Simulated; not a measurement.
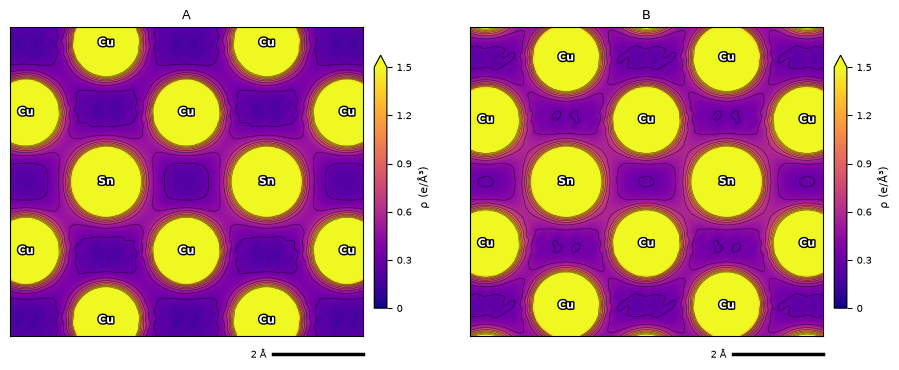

Cu3Sn. The valence electron density of two cells that differ in size and shape, on the (11̄0) plane of each (indices in the axes of the calculation cell), at one length scale and on one colour scale; one has 12.1 and the other 13.5 Å³ an atom.

Space group Immm; a point of a scan over the structure, not its minimum; a structure from a database of computed crystals, not necessarily the ambient phase; computed without spin polarisation; PAW files of the earlier set (soft_1).

Level of theory: DFT LDA, scalar-relativistic, plane waves, PAW.

In a PAW calculation such maps are meaningful between the atoms, not at the nuclei.

The larger cell:

```
Cu Sn
1.0
    -0.44848    2.98988    3.09961
     2.98988   -0.44848    3.09961
     2.54140    2.54140    0.00000
Cu Sn
3 1
Direct
  0.50000 0.50000 0.50000
  0.75000 0.75000 0.75000
  0.25000 0.25000 0.25000
  0.00000 0.00000 0.00000
```

The smaller cell: a = 4.101 Å, b = 4.101 Å, c = 3.594 Å, α = 64.01°, β = 64.01°, γ = 72.72°.

Which is the denser cell? Describe the effect of the change.

Answer. Panel B is the smaller cell, by 11 % in volume. From the larger cell to the smaller, Cu–Sn goes from 2.37 to 2.27 Å, and the density at its midpoint from 0.49 to 0.58 e/Å³; Cu–Cu goes from 2.37 to 2.27 Å, and the density at its midpoint from 0.37 to 0.46 e/Å³; the pressure goes from 10 to 38 GPa.

Run times: of two timed runs behind this (LDA single point; inputs of 4 atoms), the shorter needed 44 s of wall time and the longer 49 s, on 2 threads of Arm Neoverse V1. Launch command: `dft run input.yaml --threads 2 --pin off --max-ram 4096MiB --backend cpu --events-out ev --progress --plain --runs-dir out`. The hosts were shared, and the program was a development build.
